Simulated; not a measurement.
# In2Pt (Damiaoite) (Fm-3m): further runs

The runs below take In2Pt (Damiaoite) through single point, equation of state, with LDA.

Program: an electronic-structure code. These are calculated values, not measurements. Logs are shortened: lines on timing, memory, paths and dates and some standing lists are left out, and cuts for length are marked.

## (1) The structure

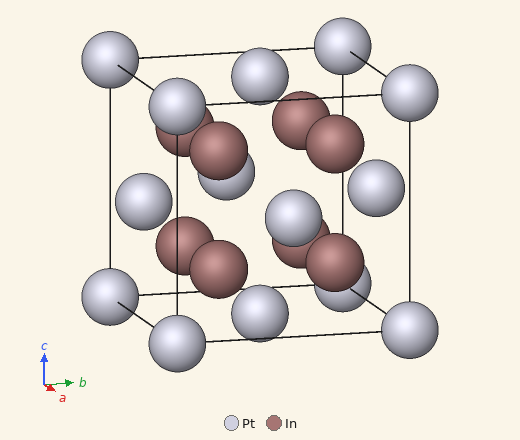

The structure, seen slightly off an axis (platinum light grey, indium brown).

## (2) Single point, LDA, 20.19 Å³/atom (volume scaled by 0.94)

The input, input.yaml:

```yaml
crystal:
  lattice:
    - [0.0, 3.1170429979, 3.1170429979]
    - [3.1170429979, 0.0, 3.1170429979]
    - [3.1170429979, 3.1170429979, 0.0]
  atoms:
    - { symbol: Pt, position: [0.0, 0.0, 0.0] }
    - { symbol: In, position: [0.75, 0.75, 0.75] }
    - { symbol: In, position: [0.25, 0.25, 0.25] }
hamiltonian:
  xc: lda
  pseudopotentials: { kind: paw }
kpoints:
  mp_grid: { grid: [7, 7, 7] }
scf:
  occupations: { method: fermi_dirac, width: 0.05 }
output:
  forces: true
  stress: true
  eigenvalues: true
  write_density: true
  write_potential: true
  elf: true
  volumetric_format: npy
```

Potentials or basis: built-in PAW.

Command:

```sh
$ dft run input.yaml --threads 2 --pin off --max-ram 5632MiB --backend cpu --events-out ev --progress --plain --runs-dir out
```

Standard output:

```text
Warning: RAYON_NUM_THREADS=2 ignored (pool sized by the plan → 2); use --threads N
Engine: dft, aarch64-unknown-linux-gnu
Pseudopotentials: kind: paw
Pseudopotential: Pt, paw, valence charge 18, recommended cutoff 420 eV (normal), Pt.paw
Pseudopotential: In, paw, valence charge 13, recommended cutoff 420 eV (normal), In.paw
Functional definition: SPW92
  exchange = slater_x
  correlation = pw_c
Crystal: 3 atoms, lattice volume = 60.570 Å³
Basis set: ecut = 420 eV, 1243 PW (Γ)
Bands: 27, of which v1, the nominal top of the filled ones, is band 22 counted from 1 (21 counted from 0)
Symmetry: 48 space group operations
Space group: Fm-3m (ITA 225), of the structure as read, at distance tolerance 3.9e-5 Å
k-points: 20 of 343
Non-local potential: Pt, projectors of the file, l = 0: 3, l = 1: 2, l = 2: 2, l = 3: 1
Non-local potential: In, projectors of the file, l = 0: 2, l = 1: 2, l = 2: 2, l = 3: 2
PAW form: soft (Blöchl's): semilocal exchange-correlation on the pseudo side does not see the compensation charge
PAW frozen core: Pt, regenerated for the run's functional, and the local potential with it (the file was generated under x = pbe(κ = 0.804, μ = 0.2195149727645171), c = pbe(β = 0.06672455060314922))
PAW frozen core: In, regenerated for the run's functional, and the local potential with it (the file was generated under x = pbe(κ = 0.804, μ = 0.2195149727645171), c = pbe(β = 0.06672455060314922))
PAW one-centre angular grid: Pt, 590 points (default); XC on 64 Gauss nodes
PAW one-centre angular grid: In, 590 points (default); XC on 64 Gauss nodes
Initial density: superposition of atomic densities (neutral atoms: chi_scale 0, normalization atom), corrected by the library's trained network
Initial wavefunctions: pseudopotential atomic-orbital guess
Functional: x = slater, c = lda
SCF iter   1: F=—  HF=-23160.800074 eV  |F-HF|=—  |Δ(HF+E_count)|=         —  Δρ=9.05e-3  dr2=3.14e-2  ethr=1.77e-3  ⟨swp⟩=6.2  Hψ=2271  notcnv=0
preconditioner: auto → LDOS  [metal: Δε(μ)=0.110 eV  Ē_g=14.348 eV  σ=0.050 eV  W_gap=0.48  n_scr=14 (ndim 8)  ℏωp=28.6 eV  f_vac=0.028  D(μ)=1.92/eV (n_scr^D=14)  β→1.0]
SCF iter   2: F=—  HF=-23160.797366 eV  |F-HF|=—  |Δ(HF+E_count)|=   2.71e-3  Δρ=5.96e-3  dr2=1.57e-2  ethr=7.13e-5  ⟨swp⟩=2.0  Hψ=1148  notcnv=0  defer=12
SCF iter   3: F=—  HF=-23160.789645 eV  |F-HF|=—  |Δ(HF+E_count)|=   7.72e-3  Δρ=8.09e-4  dr2=2.83e-4  ethr=3.57e-5  ⟨swp⟩=2.0  Hψ=976  notcnv=0  defer=12
SCF iter   4: F=—  HF=-23160.789569 eV  |F-HF|=—  |Δ(HF+E_count)|=   7.65e-5  Δρ=1.04e-4  dr2=9.17e-6  ethr=6.43e-7  ⟨swp⟩=2.0  Hψ=736  notcnv=0  defer=12
SCF iter   5: F=—  HF=-23160.789561 eV  |F-HF|=—  |Δ(HF+E_count)|=   8.09e-6  Δρ=3.47e-5  dr2=6.47e-7  ethr=2.09e-8  ⟨swp⟩=2.0  Hψ=689  notcnv=0  defer=12
SCF iter   6: F=-23160.789560 eV  HF=-23160.789560 eV  |F-HF|=1.71e-9  |Δ(HF+E_count)|=   1.58e-7  Δρ=4.70e-6  dr2=1.43e-8  ethr=2.27e-10  ⟨swp⟩=10.5  Hψ=3823  notcnv=0
SCF 1 converged in 6 iterations: F = -23160.789560 eV  dr2 = 1.43e-8
SCF converged after 6 iterations
Free energy (F): -23160.789560 eV
Harris-Foulkes:  -23160.789560 eV  (|F-HF|=1.71e-9)
Internal energy: -23160.774785 eV  (E = F + TS)
E sigma→0 (E₀):  -23160.782173 eV
Entropy (-TS):   -0.014775 eV (-4.925 meV/atom)
Fermi energy:    14.401173 eV
--- Per-component energies (eV) ---
  E_band       = -232.047755
  E_kinetic    = 1134.324993
  E_local      = -4189.610170  (includes V_loc(G=0)·N_el)
  E_nonlocal   = 947.216463
  E_hartree    = 1645.348446
  E_xc         = -690.974748
  E_vxc        = -509.574363  (∫ρ·V_xc dr)
  E_paw        = -17210.467999  (= ΣΔE_a)
  E_vpaw       = -905.099939  (= ΣTr[D̂ρ^β])
  E_aug_tail   = 0.000216  (compensation charges beyond the density's cutoff)
  E_ewald      = -4797.644929
  E_core_change = 1.032942  (= ΣΔE_core)
  E_smearing   = -0.014775  (= −TS)
  E_closure    = 0.000000  (closes the sum)
  Σ components = -23160.789560   (vs F -23160.789560, Δ=0.00e0)
--- Forces (eV/Å), atoms counted from 1 ---
  atom   1  Pt    -0.00000000     0.00000000     0.00000000
  atom   2  In    -0.00000000     0.00000000     0.00000000
  atom   3  In    -0.00000000    -0.00000000    -0.00000000
  max |Σ_I F_I| component: 8.33e-17 eV/Å
--- Stress (GPa, compression-positive) ---
        4.994308       0.000000      -0.000000
       -0.000000       4.994308       0.000000
        0.000000       0.000000       4.994308
  P = ⅓ Tr σ = 4.9943 GPa (49.943 kbar)
--- Band table (eV; the first three rows and the last of 20) ---
  k-point 0: bands = ["-84.1905", "-38.3509", "-38.3509", "-38.3509", "-0.4141", "-0.4141", "-0.1869", "-0.1869", "-0.1869", "0.2013", "0.2013", "0.2013", "0.4863", "0.4863", "3.9280", "9.8599", "9.8599", "9.8599", "11.3853", "11.3853", "15.6623", "19.1087", "19.1087", "19.1087", "19.4247", "19.4247", "19.4247"]
  k-point 1: bands = ["-84.1905", "-38.3511", "-38.3509", "-38.3509", "-0.3714", "-0.3714", "-0.1905", "-0.1674", "-0.1674", "0.1836", "0.1836", "0.1949", "0.4373", "0.4373", "4.2037", "9.5392", "9.9713", "9.9713", "11.3303", "11.3303", "15.3900", "16.9234", "17.9656", "17.9656", "19.7968", "19.9591", "19.9591"]
  k-point 2: bands = ["-84.1905", "-38.3515", "-38.3509", "-38.3509", "-0.2519", "-0.2519", "-0.1719", "-0.1130", "-0.1130", "0.1327", "0.1327", "0.1489", "0.3051", "0.3051", "4.9959", "8.8456", "10.1984", "10.1984", "11.2722", "11.2722", "13.1110", "16.8017", "16.8017", "17.2102", "18.9546", "19.7274", "19.7274"]
  k-point 19: bands = ["-84.1905", "-38.3516", "-38.3514", "-38.3510", "-0.2061", "-0.2035", "-0.1891", "-0.0874", "0.0220", "0.0328", "0.0758", "0.1633", "0.1990", "0.2625", "7.9524", "8.2809", "9.4566", "10.1167", "11.0618", "11.2545", "11.7714", "12.0553", "13.5707", "18.3430", "20.3049", "20.8863", "21.9619"]
```

Run time: 1.6 s. Hardware: 2 threads of Arm Neoverse V1, shared host; peak memory 0.33 GiB.

Results:

| Property | Result |
| --- | --- |
| Free energy | -23160.7896 eV |
| Pressure | 5.0 GPa |
| Band gap on the k mesh | none (metal or under the smearing width) |

## (3) Single point, LDA, 20.62 Å³/atom (volume scaled by 0.96)

input.yaml, as its differences from that of step 2:

```diff
@@ -2,5 +2,5 @@
   lattice:
-    - [0.0, 3.1170429979, 3.1170429979]
-    - [3.1170429979, 0.0, 3.1170429979]
-    - [3.1170429979, 3.1170429979, 0.0]
+    - [0.0, 3.1389947282, 3.1389947282]
+    - [3.1389947282, 0.0, 3.1389947282]
+    - [3.1389947282, 3.1389947282, 0.0]
   atoms:
@@ -20,5 +20 @@
   eigenvalues: true
-  write_density: true
-  write_potential: true
-  elf: true
-  volumetric_format: npy
```

Potentials or basis: built-in PAW.

Command:

```sh
$ dft run input.yaml --threads 2 --pin off --max-ram 5632MiB --backend cpu --events-out ev --progress --plain --runs-dir out
```

Run time: 1.2 s. Hardware: 2 threads of Arm Neoverse V1, shared host; peak memory 0.33 GiB.

It converged, with:

| Quantity | Value |
| --- | --- |
| Free energy | -23160.8179 eV |
| Pressure | 2.1 GPa |
| Band gap on the k mesh | none (metal or under the smearing width) |

## (4) Single point, LDA, 21.05 Å³/atom (volume scaled by 0.98)

input.yaml, as its differences from that of step 3:

```diff
@@ -2,5 +2,5 @@
   lattice:
-    - [0.0, 3.1389947282, 3.1389947282]
-    - [3.1389947282, 0.0, 3.1389947282]
-    - [3.1389947282, 3.1389947282, 0.0]
+    - [0.0, 3.1606436518, 3.1606436518]
+    - [3.1606436518, 0.0, 3.1606436518]
+    - [3.1606436518, 3.1606436518, 0.0]
   atoms:
@@ -20 +20,5 @@
   eigenvalues: true
+  write_density: true
+  write_potential: true
+  elf: true
+  volumetric_format: npy
```

Command:

```sh
$ dft run input.yaml --threads 2 --pin off --max-ram 5632MiB --backend cpu --events-out ev --progress --plain --runs-dir out
```

Wall time 1.7 s (2 threads of Arm Neoverse V1, shared host); peak memory 0.33 GiB.

It converged, with:

```
Free energy            : -23160.8246 eV
Pressure               : -0.4 GPa
Band gap on the k mesh : none (metal or under the smearing width)
```

## (5) Single point, LDA, 21.48 Å³/atom

input.yaml, as its differences from that of step 4:

```diff
@@ -2,5 +2,5 @@
   lattice:
-    - [0.0, 3.1606436518, 3.1606436518]
-    - [3.1606436518, 0.0, 3.1606436518]
-    - [3.1606436518, 3.1606436518, 0.0]
+    - [0.0, 3.182, 3.182]
+    - [3.182, 0.0, 3.182]
+    - [3.182, 3.182, 0.0]
   atoms:
@@ -20,5 +20 @@
   eigenvalues: true
-  write_density: true
-  write_potential: true
-  elf: true
-  volumetric_format: npy
```

Command:

```sh
$ dft run input.yaml --threads 2 --pin off --max-ram 5632MiB --backend cpu --events-out ev --progress --plain --runs-dir out
```

It took 1.3 s on 2 threads of Arm Neoverse V1, shared host; peak memory 0.33 GiB.

The run converged. Its results:

* Free energy: -23160.8121 eV
* Pressure: -2.6 GPa
* Band gap on the k mesh: none (metal or under the smearing width)

## (6) Single point, LDA, 21.91 Å³/atom (volume scaled by 1.02)

input.yaml, as its differences from that of step 5:

```diff
@@ -2,5 +2,5 @@
   lattice:
-    - [0.0, 3.182, 3.182]
-    - [3.182, 0.0, 3.182]
-    - [3.182, 3.182, 0.0]
+    - [0.0, 3.2030734618, 3.2030734618]
+    - [3.2030734618, 0.0, 3.2030734618]
+    - [3.2030734618, 3.2030734618, 0.0]
   atoms:
```

Potentials or basis: built-in PAW.

Command:

```sh
$ dft run input.yaml --threads 2 --pin off --max-ram 5632MiB --backend cpu --events-out ev --progress --plain --runs-dir out
```

It took 1.3 s on 2 threads of Arm Neoverse V1, shared host; peak memory 0.33 GiB.

It converged, with:

- Free energy: -23160.7828 eV
- Pressure: -4.6 GPa
- Band gap on the k mesh: none (metal or under the smearing width)

## (7) Single point, LDA, 22.34 Å³/atom (volume scaled by 1.04)

input.yaml, as its differences from that of step 6:

```diff
@@ -2,5 +2,5 @@
   lattice:
-    - [0.0, 3.2030734618, 3.2030734618]
-    - [3.2030734618, 0.0, 3.2030734618]
-    - [3.2030734618, 3.2030734618, 0.0]
+    - [0.0, 3.223873223, 3.223873223]
+    - [3.223873223, 0.0, 3.223873223]
+    - [3.223873223, 3.223873223, 0.0]
   atoms:
```

Command:

```sh
$ dft run input.yaml --threads 2 --pin off --max-ram 5632MiB --backend cpu --events-out ev --progress --plain --runs-dir out
```

It took 1.3 s on 2 threads of Arm Neoverse V1, shared host; peak memory 0.34 GiB.

It converged, with:

```
Free energy            : -23160.7387 eV
Pressure               : -6.3 GPa
Band gap on the k mesh : none (metal or under the smearing width)
```

## (8) Single point, LDA, 22.77 Å³/atom (volume scaled by 1.06)

input.yaml, as its differences from that of step 7:

```diff
@@ -2,5 +2,5 @@
   lattice:
-    - [0.0, 3.223873223, 3.223873223]
-    - [3.223873223, 0.0, 3.223873223]
-    - [3.223873223, 3.223873223, 0.0]
+    - [0.0, 3.2444080009, 3.2444080009]
+    - [3.2444080009, 0.0, 3.2444080009]
+    - [3.2444080009, 3.2444080009, 0.0]
   atoms:
```

Command:

```sh
$ dft run input.yaml --threads 2 --pin off --max-ram 5632MiB --backend cpu --events-out ev --progress --plain --runs-dir out
```

Run time: 1.4 s. Hardware: 2 threads of Arm Neoverse V1, shared host; peak memory 0.34 GiB.

The run converged. Its results:

- Free energy: -23160.6817 eV
- Pressure: -7.8 GPa
- Band gap on the k mesh: none (metal or under the smearing width)

## (9) Equation of state, LDA

Potentials or basis: built-in PAW.

No new run: the results of the series are fitted here.

What came out:

```
Equilibrium volume                      : 20.97 Å³/atom
Bulk modulus                            : 119 GPa
Pressure derivative of the bulk modulus : 5.3
```

Energy against volume, from the lowest point:
| volume (Å³/atom) | energy (meV/atom) |
| --- | --- |
| 20.190 | 11.68 |
| 20.620 | 2.24 |
| 21.049 | 0.00 |
| 21.479 | 4.16 |
| 21.908 | 13.95 |
| 22.338 | 28.63 |
| 22.767 | 47.64 |

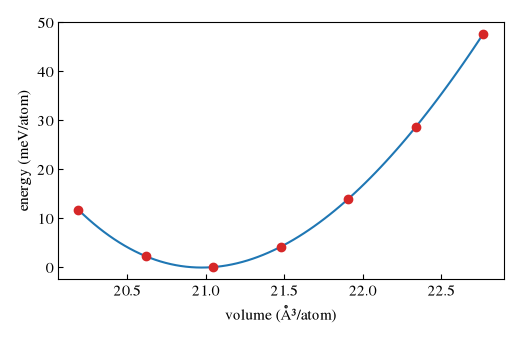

The points and the Birch-Murnaghan fit.

The run has no spin-orbit coupling, so splittings on Pt are missing. LDA usually gives volumes a few per cent too small.
